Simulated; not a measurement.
# Density-of-states calculation of Dy2C (part 1 of 2)

The run: density-of-states calculation of Dy2C (C2/m, 3 atoms in the cell). Method and program: DFT PBE, scalar-relativistic, plane waves, PAW, no spin polarisation.

The structure derives from a Materials Project entry. It belongs to a series of runs on one base structure; here: no spin, no U: the state that is screened. Figures and captions count atoms from 1; the log counts them from 0 in places.

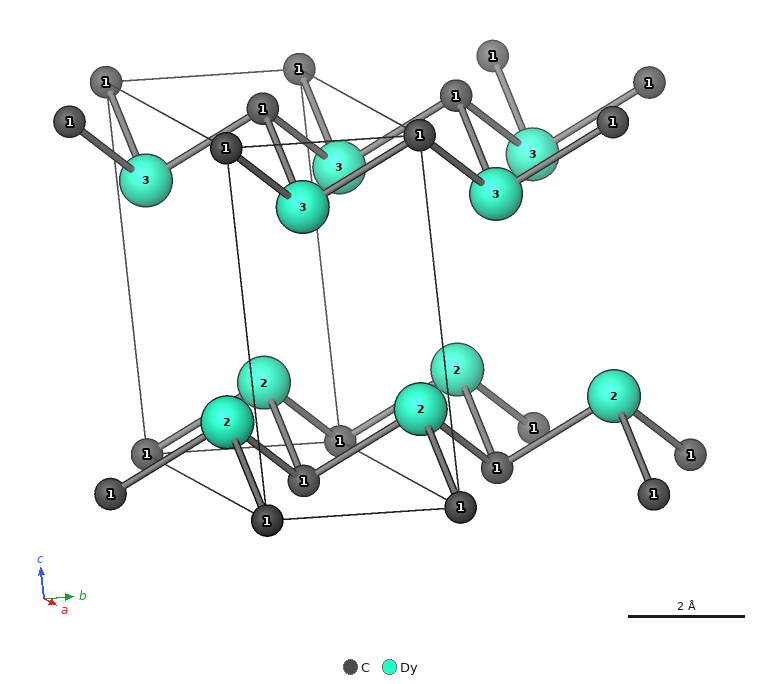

**Figure 1.** The structure (ball-and-stick view of the cell 2 times as large as that of the calculation, set on its symmetry axes, repeated 1 × 2 × 1, seen slightly off an axis; bonded neighbours outside the cell are drawn too; atoms are numbered from 1 in the order of the input).

### Key numbers

| quantity | value |
| --- | --- |
| outcome | converged |
| space group (tolerance 0.01 Å) | C2/m (12) |
| electrons treated | 44 |
| free energy | −21454.0502 eV |
| Fermi energy | 11.878 eV |
| gap on the k-point mesh | none (metallic) |
| pressure | −1.06 GPa |
| largest force (length of the vector) | 0.166 eV/Å |
| hardware | 4 threads of Arm Neoverse V1, 24 GiB of memory available, shared host |
| wall time | 3 s (CPU time 11 s) |
| peak memory | 0.41 GiB |

### Notes

The f shell of Dy is treated without spin polarisation, U or localised f states, so volume, moduli and energies can differ much from those of the real material. The k-point mesh may be coarse for a cell of this size, so the results may not be converged.

### The input
```yaml
crystal:
  lattice:
    - [1.8327927865, 1.0581634087, 6.1643338448]
    - [-1.7687286092, 1.0217674527, 6.1516932667]
    - [0.0005122662, -2.0426476343, 6.1516932667]
  atoms:
    - { symbol: C, position: [0.0, 0.0, 0.0] }
    - { symbol: Dy, position: [0.2669041389, 0.2573660548, 0.2573660548] }
    - { symbol: Dy, position: [0.7330958611, 0.7426339452, 0.7426339452] }
basis:
  ecutwfc: 420
  ecutrho_ratio: 4
kpoints:
  mp_grid: { grid: [4, 4, 4] }
hamiltonian:
  xc: pbe
scf:
  occupations: { method: gaussian, width: 0.05 }
  n_extra_bands: 27
output:
  forces: true
  stress: true
  eigenvalues: true
  populations: true
  hubbard: { sites: [{ species: Dy, l: f }] }
  dos: { projected: true, de: 0.02 }
  write_density: true
  write_potential: true
  elf: true
  volumetric_format: npy
```

Run as:
```bash
dft run input.yaml --threads 4 --pin off --max-ram 6144MiB --backend cpu --events-out ev --progress --plain --runs-dir out
```

### What the program printed
```
basis.fft_grid_basis auto: the FFT boxes are laid along the combinations [[1, -1, 0], [0, 1, 0], [0, -1, 1]] of the cell's own vectors, 3.602, 6.482 and 3.538 Å long. The dense box has 25×45×24 points. Along the cell's own vectors, as sized, it would have 45×45×45, 3.38 times as many. Of the 4 symmetry operations that the crystal satisfies within crystal.symmetry.tolerance (time reversal apart; of a slab, those that keep its plane) the dense box along the cell's own vectors carries 4, and the one as laid loses 2 of those. basis.fft_grid_basis: typed keeps the cell's own vectors: state it where this run's energies or levels are differenced outside the engine with another run's, or held beside a run that keeps those vectors. Those combinations have planes normal to reciprocal vector 3, as the cell's own vectors have. Each planar average written beside output.write_density, output.write_potential has a row for each plane of the box: 24. The volumetric files lie along those combinations, not along the cell's own vectors: a cube or XSF file states them, and fields.json those of NumPy files.
Dy: projections on atomic orbitals take those of the free atom [Kr 4d10] 4f10 5s2 5p6 5d0 6s2, of charge +0.00 (hamiltonian.pseudopotentials.projection_atoms); the dataset's partial waves leave at most 3.1e-4 of an orbital's norm unspanned inside its sphere
scf.n_extra_bands = 27 over 22 filled bands (N_el = 44.0): the run solves 49 bands
Engine: dft, aarch64-unknown-linux-gnu
Pseudopotentials: kind: paw
Pseudopotential: C, paw, valence charge 4, recommended cutoff 420 eV (normal), C.paw
Pseudopotential: Dy, paw, valence charge 20, recommended cutoff 420 eV (normal), Dy.paw
Functional definition: PBE
  parameter kappa = 0.804
  parameter beta = 0.06672455060314922
  exchange = pbe_x(kappa = kappa, mu = beta*pi^2/3)
  correlation = pbe_c(beta = beta)
Crystal: 3 atoms, lattice volume = 68.335 Å³
Basis set: ecut = 420 eV, 1311 PW (Γ), FFT grids on a1−a2, a2, −a2+a3, exchange–correlation on 50×90×48 points (8 copies of the dense FFT grid, shifted against one another)
Bands: 49, of which v1, the nominal top of the filled ones, is band 22 counted from 1 (21 counted from 0)
Symmetry: 4 space group operations
Space group: C2/m (ITA 12), of the structure as read, at distance tolerance 4.1e-5 Å
k-points: 24 of 64
Non-local potential: C, projectors of the file, l = 0: 2, l = 1: 2, l = 2: 1
Non-local potential: Dy, projectors of the file, l = 0: 3, l = 1: 2, l = 2: 2, l = 3: 3
PAW form: soft (Blöchl's): semilocal exchange-correlation on the pseudo side does not see the compensation charge
PAW one-centre angular grid: C, 110 points (default); XC on 64 Gauss nodes
PAW one-centre angular grid: Dy, 590 points (default); XC on 64 Gauss nodes
Initial density: superposition of atomic densities (neutral atoms: chi_scale 0, normalization atom), corrected by the library's trained network
Initial wavefunctions: pseudopotential atomic-orbital guess
Functional: x = pbe(κ = 0.804, μ = 0.2195149727645171), c = pbe(β = 0.06672455060314922)
SCF iter   1: F=—  HF=-21454.041860 eV  |F-HF|=—  |Δ(HF+E_count)|=         —  Δρ=2.63e-2  dr2=4.24e-1  ethr=1.77e-3  ⟨swp⟩=5.8  Hψ=5300  notcnv=0  defer=114
preconditioner: auto → Kerker (q_TF=auto, 2.535 Å⁻¹)  [metal: Δε(μ)=0.001 eV  Ē_g=15.608 eV  σ=0.050 eV  W_gap=0.01  n_scr=22 (ndim 8)  ℏωp=28.4 eV  f_vac=0.000  D(μ)=94.49/eV (n_scr^D=4564)]
SCF iter   2: F=—  HF=-21454.105334 eV  |F-HF|=—  |Δ(HF+E_count)|=   6.35e-2  Δρ=6.79e-2  dr2=9.63e-1  ethr=9.63e-4  ⟨swp⟩=1.9  Hψ=1406  notcnv=0  defer=185  recentre
SCF iter   3: F=—  HF=-21454.072162 eV  |F-HF|=—  |Δ(HF+E_count)|=   3.32e-2  Δρ=4.94e-2  dr2=6.36e-1  ethr=9.63e-4  ⟨swp⟩=1.9  Hψ=767  notcnv=0  defer=185
SCF iter   4: F=—  HF=-21454.035298 eV  |F-HF|=—  |Δ(HF+E_count)|=   3.69e-2  Δρ=2.19e-2  dr2=2.75e-1  ethr=9.63e-4  ⟨swp⟩=1.0  Hψ=727  notcnv=0  defer=185
SCF iter   5: F=—  HF=-21454.032250 eV  |F-HF|=—  |Δ(HF+E_count)|=   3.05e-3  Δρ=1.76e-2  dr2=2.00e-1  ethr=6.25e-4  ⟨swp⟩=1.0  Hψ=727  notcnv=0  defer=257
SCF iter   6: F=—  HF=-21454.030467 eV  |F-HF|=—  |Δ(HF+E_count)|=   1.78e-3  Δρ=1.34e-2  dr2=6.05e-2  ethr=4.54e-4  ⟨swp⟩=1.9  Hψ=768  notcnv=0  defer=299
SCF iter   7: F=—  HF=-21454.041965 eV  |F-HF|=—  |Δ(HF+E_count)|=   1.15e-2  Δρ=1.46e-2  dr2=7.83e-2  ethr=1.38e-4  ⟨swp⟩=2.0  Hψ=1242  notcnv=0  defer=384
SCF iter   8: F=—  HF=-21454.041193 eV  |F-HF|=—  |Δ(HF+E_count)|=   7.72e-4  Δρ=1.08e-2  dr2=5.75e-2  ethr=1.38e-4  ⟨swp⟩=1.2  Hψ=1353  notcnv=0  defer=438
SCF iter   9: F=—  HF=-21454.043358 eV  |F-HF|=—  |Δ(HF+E_count)|=   2.16e-3  Δρ=1.60e-2  dr2=5.69e-2  ethr=1.31e-4  ⟨swp⟩=1.8  Hψ=773  notcnv=0  defer=438
SCF iter  10: F=—  HF=-21454.042866 eV  |F-HF|=—  |Δ(HF+E_count)|=   4.92e-4  Δρ=7.42e-3  dr2=2.38e-2  ethr=1.29e-4  ⟨swp⟩=1.5  Hψ=750  notcnv=0  defer=438
SCF iter  11: F=—  HF=-21454.044786 eV  |F-HF|=—  |Δ(HF+E_count)|=   1.92e-3  Δρ=5.32e-3  dr2=5.72e-3  ethr=5.41e-5  ⟨swp⟩=1.9  Hψ=785  notcnv=0  defer=438
SCF iter  12: F=—  HF=-21454.046939 eV  |F-HF|=—  |Δ(HF+E_count)|=   2.15e-3  Δρ=2.89e-3  dr2=4.40e-3  ethr=1.30e-5  ⟨swp⟩=1.5  Hψ=773  notcnv=0  defer=438
SCF iter  13: F=—  HF=-21454.047423 eV  |F-HF|=—  |Δ(HF+E_count)|=   4.85e-4  Δρ=2.18e-3  dr2=1.85e-3  ethr=9.99e-6  ⟨swp⟩=1.0  Hψ=738  notcnv=0  defer=438
SCF iter  14: F=—  HF=-21454.048663 eV  |F-HF|=—  |Δ(HF+E_count)|=   1.24e-3  Δρ=3.20e-3  dr2=1.88e-3  ethr=4.20e-6  ⟨swp⟩=1.9  Hψ=783  notcnv=0  defer=438
SCF iter  15: F=—  HF=-21454.052994 eV  |F-HF|=—  |Δ(HF+E_count)|=   4.33e-3  Δρ=1.29e-2  dr2=2.99e-2  ethr=4.20e-6  ⟨swp⟩=2.5  Hψ=1222  notcnv=0  defer=438  recentre
SCF iter  16: F=—  HF=-21454.049803 eV  |F-HF|=—  |Δ(HF+E_count)|=   3.19e-3  Δρ=4.80e-3  dr2=4.20e-3  ethr=4.20e-6  ⟨swp⟩=1.0  Hψ=738  notcnv=0  defer=438
SCF iter  17: F=—  HF=-21454.050255 eV  |F-HF|=—  |Δ(HF+E_count)|=   4.52e-4  Δρ=1.90e-3  dr2=1.21e-3  ethr=4.20e-6  ⟨swp⟩=2.8  Hψ=1098  notcnv=0  defer=438
SCF iter  18: F=—  HF=-21454.050815 eV  |F-HF|=—  |Δ(HF+E_count)|=   5.59e-4  Δρ=5.47e-3  dr2=5.39e-3  ethr=2.74e-6  ⟨swp⟩=1.0  Hψ=738  notcnv=0  defer=438  recentre
SCF iter  19: F=—  HF=-21454.050285 eV  |F-HF|=—  |Δ(HF+E_count)|=   5.30e-4  Δρ=2.48e-3  dr2=1.12e-3  ethr=2.74e-6  ⟨swp⟩=1.0  Hψ=738  notcnv=0  defer=438
SCF iter  20: F=—  HF=-21454.050164 eV  |F-HF|=—  |Δ(HF+E_count)|=   1.21e-4  Δρ=7.12e-4  dr2=1.10e-4  ethr=2.54e-6  ⟨swp⟩=1.0  Hψ=738  notcnv=0  defer=438
SCF iter  21: F=—  HF=-21454.050140 eV  |F-HF|=—  |Δ(HF+E_count)|=   2.35e-5  Δρ=5.61e-4  dr2=7.84e-5  ethr=2.50e-7  ⟨swp⟩=2.0  Hψ=989  notcnv=0  defer=438
SCF iter  22: F=—  HF=-21454.050168 eV  |F-HF|=—  |Δ(HF+E_count)|=   2.76e-5  Δρ=4.32e-4  dr2=4.02e-5  ethr=1.78e-7  ⟨swp⟩=2.0  Hψ=1018  notcnv=0  defer=438
SCF iter  23: F=—  HF=-21454.050181 eV  |F-HF|=—  |Δ(HF+E_count)|=   1.33e-5  Δρ=2.40e-4  dr2=2.03e-5  ethr=9.13e-8  ⟨swp⟩=2.0  Hψ=1000  notcnv=0  defer=438
SCF iter  24: F=—  HF=-21454.050189 eV  |F-HF|=—  |Δ(HF+E_count)|=   7.66e-6  Δρ=5.09e-4  dr2=5.32e-5  ethr=4.62e-8  ⟨swp⟩=1.0  Hψ=738  notcnv=0  defer=438
SCF iter  25: F=—  HF=-21454.050185 eV  |F-HF|=—  |Δ(HF+E_count)|=   4.29e-6  Δρ=2.35e-4  dr2=1.14e-5  ethr=4.62e-8  ⟨swp⟩=1.0  Hψ=738  notcnv=0  defer=438
SCF iter  26: F=—  HF=-21454.050184 eV  |F-HF|=—  |Δ(HF+E_count)|=   1.21e-6  Δρ=7.10e-5  dr2=1.92e-6  ethr=2.59e-8  ⟨swp⟩=1.0  Hψ=738  notcnv=0  defer=438
SCF iter  27: F=—  HF=-21454.050184 eV  |F-HF|=—  |Δ(HF+E_count)|=   8.58e-7  Δρ=1.98e-4  dr2=8.08e-6  ethr=4.37e-9  ⟨swp⟩=1.0  Hψ=738  notcnv=0  defer=438  recentre
SCF iter  28: F=—  HF=-21454.050184 eV  |F-HF|=—  |Δ(HF+E_count)|=   3.59e-7  Δρ=1.53e-4  dr2=4.60e-6  ethr=4.37e-9  ⟨swp⟩=1.0  Hψ=738  notcnv=0  defer=438
SCF iter  29: F=—  HF=-21454.050184 eV  |F-HF|=—  |Δ(HF+E_count)|=   2.25e-7  Δρ=7.04e-5  dr2=1.04e-6  ethr=4.37e-9  ⟨swp⟩=1.0  Hψ=738  notcnv=0  defer=438
SCF iter  30: F=—  HF=-21454.050184 eV  |F-HF|=—  |Δ(HF+E_count)|=   1.01e-7  Δρ=4.55e-5  dr2=5.41e-7  ethr=2.37e-9  ⟨swp⟩=1.0  Hψ=738  notcnv=0  defer=438
SCF iter  31: F=—  HF=-21454.050184 eV  |F-HF|=—  |Δ(HF+E_count)|=   1.97e-8  Δρ=2.06e-5  dr2=1.64e-7  ethr=1.23e-9  ⟨swp⟩=2.0  Hψ=1015  notcnv=0  defer=438
SCF iter  32: F=-21454.050184 eV  HF=-21454.050184 eV  |F-HF|=2.54e-8  |Δ(HF+E_count)|=   1.68e-8  Δρ=9.75e-6  dr2=3.49e-8  ethr=2.27e-10  ⟨swp⟩=15.8  Hψ=9729  notcnv=0
SCF 1 converged in 32 iterations: F = -21454.050184 eV  dr2 = 3.49e-8
  greatest PAW one-centre occupation: 0.995 electrons in one spin orbital (limit 2), on the Dy atom at site 2 (counted from 0), in its partial waves of l = 0
```

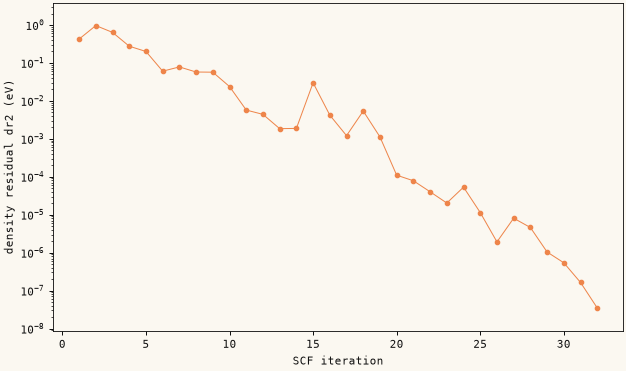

**Figure 2.** Convergence of the self-consistent field: density residual dr2 against the SCF iteration. The residual falls unevenly and jumps up by a factor of two or more 5 times on the way down.

```
SCF converged after 32 iterations
Free energy (F): -21454.050184 eV
Harris-Foulkes:  -21454.050184 eV  (|F-HF|=2.54e-8)
Internal energy: -21453.969798 eV  (E = F + TS)
E sigma→0 (E₀):  -21454.009991 eV
Entropy (-TS):   -0.080385 eV (-26.795 meV/atom)
Fermi energy:    11.878336 eV
--- Per-component energies (eV) ---
  E_band       = 60.881824
  E_kinetic    = 822.089855
  E_local      = -7357.625268  (includes V_loc(G=0)·N_el)
  E_nonlocal   = 1600.581634
  E_hartree    = 3084.110808
  E_xc         = -412.706700
  E_vxc        = -478.513480  (∫ρ·V_xc dr)
  E_paw        = -13927.869146  (= ΣΔE_a)
  E_vpaw       = -693.876235  (= ΣTr[D̂ρ^β])
  E_aug_tail   = 0.000000  (compensation charges beyond the density's cutoff)
  E_ewald      = -5262.550981
  E_smearing   = -0.080385  (= −TS)
  E_closure    = -0.000000  (closes the sum)
  Σ components = -21454.050184   (vs F -21454.050184, Δ=0.00e0)
--- Forces (eV/Å), atoms counted from 1 ---
  atom   1  C      0.00000000     0.00000000     0.00000000
  atom   2  Dy    -0.01255459    -0.00724840     0.16546374
  atom   3  Dy     0.01255459     0.00724840    -0.16546374
  max |Σ_I F_I| component: 2.78e-17 eV/Å
--- Stress (GPa, compression-positive) ---
       -1.422475      -0.389684       0.042411
       -0.389684      -0.972507       0.024486
        0.042650       0.024624      -0.774591
  P = ⅓ Tr σ = -1.0565 GPa (-10.565 kbar)
--- Band table (eV; the first three rows and the last of 24) ---
```
